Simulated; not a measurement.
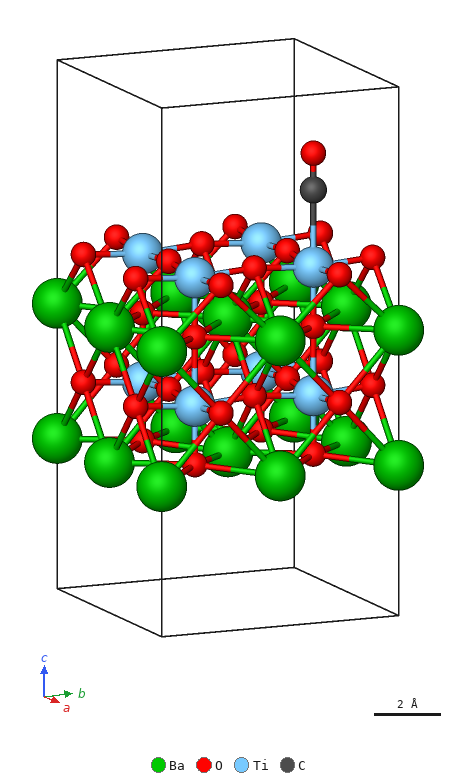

Figure 1. The structure as given in the input (ball-and-stick view of the cell of the calculation, with the vacuum cut short, seen slightly off an axis). An atom can appear more than once, as a periodic image.

## Run report: Ba8Ti8CO25, geometry relaxation (part 1 of 4)

System: Ba8Ti8CO25 (slab, 42 atoms in the cell).
Method: DFT PBE+D3(BJ), scalar-relativistic, plane waves, PAW, no spin polarisation.

The structure derives from an entry of the Crystallography Open Database. The input holds or restrains some coordinates.

Input
```yaml
crystal:
  lattice:
    - [7.9471348952, 0.0, 0.0]
    - [0.0, 7.9471348952, 0.0]
    - [0.0, 0.0, 26.3779849392]
  atoms:
    - { symbol: Ba, position: [0.0, 0.0, 0.3222384128] }
    - { symbol: Ba, position: [0.0, 0.5, 0.3222384128] }
    - { symbol: Ba, position: [0.5, 0.0, 0.3222384128] }
    - { symbol: Ba, position: [0.5, 0.5, 0.3222384128] }
    - { symbol: O, position: [0.25, 0.25, 0.3276796027] }
    - { symbol: O, position: [0.25, 0.75, 0.3276796027] }
    - { symbol: O, position: [0.75, 0.25, 0.3276796027] }
    - { symbol: O, position: [0.75, 0.75, 0.3276796027] }
    - { symbol: Ti, position: [0.25, 0.25, 0.3971907634] }
    - { symbol: Ti, position: [0.25, 0.75, 0.3971907634] }
    - { symbol: Ti, position: [0.75, 0.25, 0.3971907634] }
    - { symbol: Ti, position: [0.75, 0.75, 0.3971907634] }
    - { symbol: O, position: [0.25, 0.0, 0.4032025772] }
    - { symbol: O, position: [0.25, 0.5, 0.4032025772] }
    - { symbol: O, position: [0.75, 0.0, 0.4032025772] }
    - { symbol: O, position: [0.75, 0.5, 0.4032025772] }
    - { symbol: O, position: [0.0, 0.25, 0.4032025772] }
    - { symbol: O, position: [0.0, 0.75, 0.4032025772] }
    - { symbol: O, position: [0.5, 0.25, 0.4032025772] }
    - { symbol: O, position: [0.5, 0.75, 0.4032025772] }
    - { symbol: Ba, position: [0.0, 0.0, 0.4827547698] }
    - { symbol: Ba, position: [0.0, 0.5, 0.4827547698] }
    - { symbol: Ba, position: [0.5, 0.0, 0.4827547698] }
    - { symbol: Ba, position: [0.5, 0.5, 0.4827547698] }
    - { symbol: O, position: [0.25, 0.25, 0.4795492554] }
    - { symbol: O, position: [0.25, 0.75, 0.4795492554] }
    - { symbol: O, position: [0.75, 0.25, 0.4795492554] }
    - { symbol: O, position: [0.75, 0.75, 0.4795492554] }
    - { symbol: Ti, position: [0.25, 0.25, 0.5498420312] }
    - { symbol: Ti, position: [0.25, 0.75, 0.5498420312] }
    - { symbol: Ti, position: [0.75, 0.25, 0.5498420312] }
    - { symbol: Ti, position: [0.75, 0.75, 0.5498420312] }
    - { symbol: O, position: [0.25, 0.0, 0.555111036] }
    - { symbol: O, position: [0.25, 0.5, 0.555111036] }
    - { symbol: O, position: [0.75, 0.0, 0.555111036] }
    - { symbol: O, position: [0.75, 0.5, 0.555111036] }
    - { symbol: O, position: [0.0, 0.25, 0.555111036] }
    - { symbol: O, position: [0.0, 0.75, 0.555111036] }
    - { symbol: O, position: [0.5, 0.25, 0.555111036] }
    - { symbol: O, position: [0.5, 0.75, 0.555111036] }
    - { symbol: C, position: [0.75, 0.75, 0.6415467514] }
    - { symbol: O, position: [0.75, 0.75, 0.6851437131] }
basis:
  ecutwfc: 420
kpoints:
  mp_grid: { grid: [4, 4, 1] }
hamiltonian:
  xc: pbe
  dispersion: d3bj
scf:
  occupations: { method: gaussian, width: 0.05 }
output:
  forces: true
  eigenvalues: true
  write_density: true
  write_potential: true
  elf: true
  volumetric_format: npy
relax:
  adjacent_minimum: "off"
  f_tol: 0.03
  max_steps: 70
  constraints:
    - { sites: [0, 1, 2, 3, 4, 5, 6, 7, 8, 9, 10, 11, 12, 13, 14, 15, 16, 17, 18, 19] }
efield:
  axis: 3
  dipole_correction: true
```

Hardware: 8 threads of Intel Xeon @ 2.70GHz, 189 GiB of memory available, shared host.

Launched with:
```bash
dft run input.yaml --threads 8 --pin off --max-ram 22528MiB --backend cpu --events-out ev --progress --plain --runs-dir out
```

Log
```
Engine: dft, x86_64-unknown-linux-gnu
Pseudopotentials: kind: paw
Pseudopotential: Ba, paw, valence charge 10, recommended cutoff 420 eV (normal), Ba.paw
Pseudopotential: O, paw, valence charge 6, recommended cutoff 420 eV (normal), O.paw
Pseudopotential: Ti, paw, valence charge 12, recommended cutoff 420 eV (normal), Ti.paw
Pseudopotential: C, paw, valence charge 4, recommended cutoff 420 eV (normal), C.paw
Functional definition: PBE
  parameter kappa = 0.804
  parameter beta = 0.06672455060314922
  exchange = pbe_x(kappa = kappa, mu = beta*pi^2/3)
  correlation = pbe_c(beta = beta)
Crystal: 42 atoms, lattice volume = 1665.953 Å³
Basis set: ecut = 420 eV, 32601 PW (Γ), exchange–correlation on 108×108×360 points (8 copies of the dense FFT grid, shifted against one another)
Bands: 207, of which v1, the nominal top of the filled ones, is band 165 counted from 1 (164 counted from 0)
Symmetry: 8 space group operations
Space group: P4mm (ITA 99), of the structure as read, at distance tolerance 1.2e-4 Å
k-points: 6 of 16
Non-local potential: Ba, projectors of the file, l = 0: 3, l = 1: 2, l = 2: 2, l = 3: 2
Non-local potential: O, projectors of the file, l = 0: 2, l = 1: 2, l = 2: 1
Non-local potential: Ti, projectors of the file, l = 0: 3, l = 1: 2, l = 2: 3, l = 3: 1
Non-local potential: C, projectors of the file, l = 0: 2, l = 1: 2, l = 2: 1
PAW form: soft (Blöchl's): semilocal exchange-correlation on the pseudo side does not see the compensation charge
PAW one-centre angular grid: Ba, 194 points (default); XC on 64 Gauss nodes
PAW one-centre angular grid: O, 110 points (default); XC on 64 Gauss nodes
PAW one-centre angular grid: Ti, 590 points (default); XC on 64 Gauss nodes
PAW one-centre angular grid: C, 110 points (default); XC on 64 Gauss nodes
Initial density: superposition of atomic densities (neutral atoms: chi_scale 0, normalization atom), corrected by the library's trained network
Initial wavefunctions: pseudopotential atomic-orbital guess
Functional: x = pbe(κ = 0.804, μ = 0.2195149727645171), c = pbe(β = 0.06672455060314922)
SCF iter   1: F=—  HF=-82093.050018 eV  |F-HF|=—  |Δ(HF+E_count)|=         —  Δρ=4.50e-3  dr2=2.10e0  ethr=1.77e-3  p=-1.577 e·Å  D=-1.71e-1 V/Å  ΔV_dip=4.52 eV  dr2_dipole=1.23e0  V_vac-E_F(+/−)=5.85/1.33 eV  ⟨swp⟩=11.0  Hψ=7239  notcnv=0  defer=43
efield: sawtooth ramp at fractional position 0.9537 (placed from the atoms, in the widest stretch of the axis that holds none; the zero of the levels goes with the place), width 0.1000; the density the first Hamiltonian is built on has a dipole p = -1.577 e·Å; the dipole correction subtracts the counter field D = -1.71e-1 V/Å, which shifts the + side's vacuum level by +4.52 eV against the − side's; the planar-averaged density in the ramp window peaks in size at 5.6e-5 e/Å³
preconditioner: auto → LDOS  [metal: Δε(μ)=0.041 eV  Ē_g=10.198 eV  σ=0.050 eV  W_gap=0.44  n_scr=260 (ndim 8)  ℏωp=14.4 eV  f_vac=0.628  D(μ)=10.04/eV (n_scr^D=28)  β→1.0]
SCF iter   2: F=—  HF=-82093.204992 eV  |F-HF|=—  |Δ(HF+E_count)|=   1.55e-1  Δρ=8.05e-3  dr2=1.38e0  ethr=6.35e-4  p=-1.379 e·Å  D=-1.50e-1 V/Å  ΔV_dip=3.95 eV  dr2_dipole=6.06e-4  V_vac-E_F(+/−)=5.44/1.48 eV  ⟨swp⟩=2.8  Hψ=2249  notcnv=0  defer=211
SCF iter   3: F=—  HF=-82093.006774 eV  |F-HF|=—  |Δ(HF+E_count)|=   1.98e-1  Δρ=3.94e-3  dr2=3.33e-1  ethr=4.19e-4  p=-1.403 e·Å  D=-1.52e-1 V/Å  ΔV_dip=4.02 eV  dr2_dipole=8.09e-3  V_vac-E_F(+/−)=5.50/1.47 eV  ⟨swp⟩=2.0  Hψ=1472  notcnv=0  defer=211
SCF iter   4: F=—  HF=-82092.981470 eV  |F-HF|=—  |Δ(HF+E_count)|=   2.53e-2  Δρ=2.26e-3  dr2=1.41e-1  ethr=1.01e-4  p=-1.400 e·Å  D=-1.52e-1 V/Å  ΔV_dip=4.01 eV  dr2_dipole=2.39e-2  V_vac-E_F(+/−)=5.53/1.51 eV  ⟨swp⟩=2.5  Hψ=1827  notcnv=0  defer=211
SCF iter   5: F=—  HF=-82092.963415 eV  |F-HF|=—  |Δ(HF+E_count)|=   1.81e-2  Δρ=6.32e-4  dr2=1.21e-2  ethr=4.27e-5  p=-1.391 e·Å  D=-1.51e-1 V/Å  ΔV_dip=3.99 eV  dr2_dipole=4.26e-3  V_vac-E_F(+/−)=5.52/1.53 eV  ⟨swp⟩=2.0  Hψ=2128  notcnv=0  defer=205
SCF iter   6: F=—  HF=-82092.966286 eV  |F-HF|=—  |Δ(HF+E_count)|=   2.87e-3  Δρ=5.18e-4  dr2=6.51e-3  ethr=3.68e-6  p=-1.382 e·Å  D=-1.50e-1 V/Å  ΔV_dip=3.96 eV  dr2_dipole=1.65e-3  V_vac-E_F(+/−)=5.52/1.56 eV  ⟨swp⟩=2.2  Hψ=1797  notcnv=0  defer=205
SCF iter   7: F=—  HF=-82092.968311 eV  |F-HF|=—  |Δ(HF+E_count)|=   2.02e-3  Δρ=3.08e-4  dr2=2.65e-3  ethr=1.97e-6  p=-1.370 e·Å  D=-1.49e-1 V/Å  ΔV_dip=3.93 eV  dr2_dipole=4.69e-4  V_vac-E_F(+/−)=5.51/1.58 eV  ⟨swp⟩=2.3  Hψ=1798  notcnv=0  defer=205
SCF iter   8: F=—  HF=-82092.968743 eV  |F-HF|=—  |Δ(HF+E_count)|=   4.33e-4  Δρ=2.14e-4  dr2=1.14e-3  ethr=8.03e-7  p=-1.357 e·Å  D=-1.47e-1 V/Å  ΔV_dip=3.89 eV  dr2_dipole=9.82e-5  V_vac-E_F(+/−)=5.51/1.62 eV  ⟨swp⟩=2.3  Hψ=1475  notcnv=0  defer=205
SCF iter   9: F=—  HF=-82092.968584 eV  |F-HF|=—  |Δ(HF+E_count)|=   1.60e-4  Δρ=1.54e-4  dr2=3.55e-4  ethr=3.46e-7  p=-1.352 e·Å  D=-1.47e-1 V/Å  ΔV_dip=3.87 eV  dr2_dipole=4.17e-7  V_vac-E_F(+/−)=5.51/1.64 eV  ⟨swp⟩=2.2  Hψ=1935  notcnv=0  defer=205
SCF iter  10: F=—  HF=-82092.969496 eV  |F-HF|=—  |Δ(HF+E_count)|=   9.12e-4  Δρ=8.59e-5  dr2=1.05e-4  ethr=1.08e-7  p=-1.347 e·Å  D=-1.46e-1 V/Å  ΔV_dip=3.86 eV  dr2_dipole=1.47e-8  V_vac-E_F(+/−)=5.52/1.66 eV  ⟨swp⟩=2.7  Hψ=1961  notcnv=0  defer=205
SCF iter  11: F=—  HF=-82092.969943 eV  |F-HF|=—  |Δ(HF+E_count)|=   4.47e-4  Δρ=5.16e-5  dr2=2.42e-5  ethr=3.19e-8  p=-1.344 e·Å  D=-1.46e-1 V/Å  ΔV_dip=3.85 eV  dr2_dipole=2.07e-6  V_vac-E_F(+/−)=5.52/1.67 eV  ⟨swp⟩=2.3  Hψ=1816  notcnv=0  defer=205
SCF iter  12: F=—  HF=-82092.970323 eV  |F-HF|=—  |Δ(HF+E_count)|=   3.80e-4  Δρ=1.98e-5  dr2=1.09e-5  ethr=6.82e-9  p=-1.343 e·Å  D=-1.46e-1 V/Å  ΔV_dip=3.85 eV  dr2_dipole=1.44e-6  V_vac-E_F(+/−)=5.52/1.67 eV  ⟨swp⟩=24.0  Hψ=15791  notcnv=0
SCF iter  13: F=-82092.970379 eV  HF=-82092.970380 eV  |F-HF|=1.10e-6  |Δ(HF+E_count)|=   5.68e-5  Δρ=2.28e-5  dr2=2.06e-5  ethr=3.30e-9  p=-1.341 e·Å  D=-1.46e-1 V/Å  ΔV_dip=3.84 eV  dr2_dipole=1.39e-6  V_vac-E_F(+/−)=5.52/1.67 eV  ⟨swp⟩=14.0  Hψ=11523  notcnv=0
WARN: efield: at this solve's end the planar-averaged density reaches 9.99e-5 e/Å³ inside the ramp window [0.9158, 0.0916] (bound 1e-5 e/Å³); the window's nearer edge stands 6.08 Å from this solve's nearest atom along the axis. Its work functions, free energy, forces, stress, dipole, levels and responses can be off, and this figure does not tell by how much. A short vacuum, a low `basis.ecutwfc` or `basis.ecutrho_ratio` and negative occupations (`scf.occupations.method`) can put density there. See the manual's quickstart, § The vacuum guard
SCF 1 converged in 13 iterations: F = -82092.970379 eV  dr2 = 2.06e-5
  greatest PAW one-centre occupation: 0.999 electrons in one spin orbital (limit 2), on the Ti atom at site 11 (counted from 0), in its partial waves of l = 0
relax step   1: F+E_penalty+E_count = -82092.97037876 eV  Δ(F+E_penalty+E_count) = +0.000e0 eV  max|allowed force component| = 1.869e0 eV/Å  Δτ_max = 0.0000 Å  (13 SCF iters, dr2 threshold 2.25e-5 eV, accepted)
Initial density: handed on by an earlier stage of this run
Initial wavefunctions: those handed on with the density
iter 1 solved again at ethr=1.38e-5 eV; its pass at ethr=3.10e-3 eV (dr2=4.56e-2 eV) is discarded
SCF iter   1: F=—  HF=-82093.011444 eV  |F-HF|=—  |Δ(HF+E_count)|=         —  Δρ=1.33e-3  dr2=4.50e-2  ethr=1.38e-5  p=-1.341 e·Å  D=-1.46e-1 V/Å  ΔV_dip=3.84 eV  dr2_dipole=1.75e-2  V_vac-E_F(+/−)=5.51/1.66 eV  ⟨swp⟩=2.0  Hψ=3624  notcnv=0  defer=209
efield: sawtooth ramp at fractional position 0.9537 (handed on by an earlier solve), width 0.1000; the density the first Hamiltonian is built on has a dipole p = -1.341 e·Å; the dipole correction subtracts the counter field D = -1.46e-1 V/Å, which shifts the + side's vacuum level by +3.84 eV against the − side's; the planar-averaged density in the ramp window peaks in size at 9.5e-5 e/Å³
preconditioner: auto → LDOS  [metal: Δε(μ)=0.009 eV  Ē_g=10.115 eV  σ=0.050 eV  W_gap=0.10  n_scr=260 (ndim 8)  ℏωp=14.3 eV  f_vac=0.628  D(μ)=11.26/eV (n_scr^D=36)  β→1.0]
SCF iter   2: F=—  HF=-82093.028997 eV  |F-HF|=—  |Δ(HF+E_count)|=   1.76e-2  Δρ=2.39e-3  dr2=1.59e-1  ethr=1.36e-5  p=-1.293 e·Å  D=-1.40e-1 V/Å  ΔV_dip=3.71 eV  dr2_dipole=3.83e-4  V_vac-E_F(+/−)=5.39/1.68 eV  ⟨swp⟩=3.0  Hψ=2126  notcnv=0  defer=209
SCF iter   3: F=—  HF=-82093.019019 eV  |F-HF|=—  |Δ(HF+E_count)|=   9.98e-3  Δρ=1.91e-3  dr2=9.85e-2  ethr=1.36e-5  p=-1.315 e·Å  D=-1.43e-1 V/Å  ΔV_dip=3.77 eV  dr2_dipole=3.24e-5  V_vac-E_F(+/−)=5.45/1.68 eV  ⟨swp⟩=3.0  Hψ=2491  notcnv=0  defer=212
SCF iter   4: F=—  HF=-82093.007891 eV  |F-HF|=—  |Δ(HF+E_count)|=   1.11e-2  Δρ=1.07e-3  dr2=2.85e-2  ethr=1.36e-5  p=-1.315 e·Å  D=-1.43e-1 V/Å  ΔV_dip=3.77 eV  dr2_dipole=6.55e-5  V_vac-E_F(+/−)=5.45/1.68 eV  ⟨swp⟩=2.0  Hψ=1892  notcnv=0  defer=212
SCF iter   5: F=—  HF=-82093.003401 eV  |F-HF|=—  |Δ(HF+E_count)|=   4.49e-3  Δρ=2.13e-4  dr2=1.57e-3  ethr=8.64e-6  p=-1.312 e·Å  D=-1.42e-1 V/Å  ΔV_dip=3.76 eV  dr2_dipole=1.30e-4  V_vac-E_F(+/−)=5.44/1.68 eV  ⟨swp⟩=2.0  Hψ=1873  notcnv=0  defer=212
SCF iter   6: F=—  HF=-82093.003271 eV  |F-HF|=—  |Δ(HF+E_count)|=   1.30e-4  Δρ=6.96e-5  dr2=2.57e-4  ethr=4.76e-7  p=-1.311 e·Å  D=-1.42e-1 V/Å  ΔV_dip=3.76 eV  dr2_dipole=9.97e-5  V_vac-E_F(+/−)=5.44/1.68 eV  ⟨swp⟩=2.0  Hψ=1668  notcnv=0  defer=212
SCF iter   7: F=-82093.003237 eV  HF=-82093.003296 eV  |F-HF|=5.87e-5  |Δ(HF+E_count)|=   2.49e-5  Δρ=4.31e-5  dr2=8.87e-5  ethr=3.03e-8  p=-1.311 e·Å  D=-1.42e-1 V/Å  ΔV_dip=3.76 eV  dr2_dipole=4.86e-5  V_vac-E_F(+/−)=5.44/1.68 eV  ⟨swp⟩=19.0  Hψ=14069  notcnv=0
WARN: efield: at this solve's end the planar-averaged density reaches 1.03e-4 e/Å³ inside the ramp window [0.9158, 0.0916] (bound 1e-5 e/Å³); the window's nearer edge stands 6.08 Å from this solve's nearest atom along the axis. Its work functions, free energy, forces, stress, dipole, levels and responses can be off, and this figure does not tell by how much. The cell may have no vacuum along `efield.axis`. A short vacuum, a low `basis.ecutwfc` or `basis.ecutrho_ratio` and negative occupations (`scf.occupations.method`) can put density there. See the manual's quickstart, § The vacuum guard
SCF 2 converged in 7 iterations: F = -82093.003237 eV  dr2 = 8.87e-5
[... from here on the iterations of each SCF are left out, up to the last one ...]
relax step   2: F+E_penalty+E_count = -82093.00323709 eV  Δ(F+E_penalty+E_count) = -3.286e-2 eV  max|allowed force component| = 4.941e-1 eV/Å  Δτ_max = 0.0269 Å  (7 SCF iters, dr2 threshold 1.00e-4 eV, accepted)
efield: sawtooth ramp at fractional position 0.9537 (handed on by an earlier solve), width 0.1000; the density the first Hamiltonian is built on has a dipole p = -1.311 e·Å; the dipole correction subtracts the counter field D = -1.42e-1 V/Å, which shifts the + side's vacuum level by +3.76 eV against the − side's; the planar-averaged density in the ramp window peaks in size at 9.8e-5 e/Å³
preconditioner: auto → LDOS  [insulator: Δε(μ)=0.051 eV  Ē_g=10.116 eV  σ=0.050 eV  W_gap=0.53  n_scr=260 (ndim 8)  ℏωp=14.3 eV  f_vac=0.628  D(μ)=8.79/eV (n_scr^D=28)  ε∞_Penn≈3.0  β→1.0]
WARN: efield: at this solve's end the planar-averaged density reaches 1.01e-4 e/Å³ inside the ramp window [0.9158, 0.0916] (bound 1e-5 e/Å³); the window's nearer edge stands 6.08 Å from this solve's nearest atom along the axis. Its work functions, free energy, forces, stress, dipole, levels and responses can be off, and this figure does not tell by how much. The cell may have no vacuum along `efield.axis`. A short vacuum, a low `basis.ecutwfc` or `basis.ecutrho_ratio` and negative occupations (`scf.occupations.method`) can put density there. See the manual's quickstart, § The vacuum guard
SCF 3 converged in 9 iterations: F = -82093.006834 eV  dr2 = 9.73e-6
relax step   3: F+E_penalty+E_count = -82093.00683405 eV  Δ(F+E_penalty+E_count) = -3.597e-3 eV  max|allowed force component| = 4.402e-1 eV/Å  Δτ_max = 0.0211 Å  (9 SCF iters, dr2 threshold 1.53e-5 eV, accepted)
efield: sawtooth ramp at fractional position 0.9537 (handed on by an earlier solve), width 0.1000; the density the first Hamiltonian is built on has a dipole p = -1.315 e·Å; the dipole correction subtracts the counter field D = -1.43e-1 V/Å, which shifts the + side's vacuum level by +3.77 eV against the − side's; the planar-averaged density in the ramp window peaks in size at 1.0e-4 e/Å³
preconditioner: auto → LDOS  [metal: Δε(μ)=0.023 eV  Ē_g=10.108 eV  σ=0.050 eV  W_gap=0.26  n_scr=260 (ndim 8)  ℏωp=14.3 eV  f_vac=0.628  D(μ)=10.73/eV (n_scr^D=36)  β→1.0]
WARN: efield: at this solve's end the planar-averaged density reaches 1.01e-4 e/Å³ inside the ramp window [0.9158, 0.0916] (bound 1e-5 e/Å³); the window's nearer edge stands 6.08 Å from this solve's nearest atom along the axis. Its work functions, free energy, forces, stress, dipole, levels and responses can be off, and this figure does not tell by how much. The cell may have no vacuum along `efield.axis`. A short vacuum, a low `basis.ecutwfc` or `basis.ecutrho_ratio` and negative occupations (`scf.occupations.method`) can put density there. See the manual's quickstart, § The vacuum guard
SCF 4 converged in 8 iterations: F = -82093.013518 eV  dr2 = 3.76e-6
relax step   4: F+E_penalty+E_count = -82093.01351782 eV  Δ(F+E_penalty+E_count) = -6.684e-3 eV  max|allowed force component| = 4.114e-2 eV/Å  Δτ_max = 0.0123 Å  (8 SCF iters, dr2 threshold 1.35e-5 eV, accepted)
```

Cost: the PBE+D3(BJ) relaxation behind this (42 atoms in its input) took 4.3 min on 8 threads of Intel Xeon at 2.7 GHz. The machine was shared, and the program was a development build.
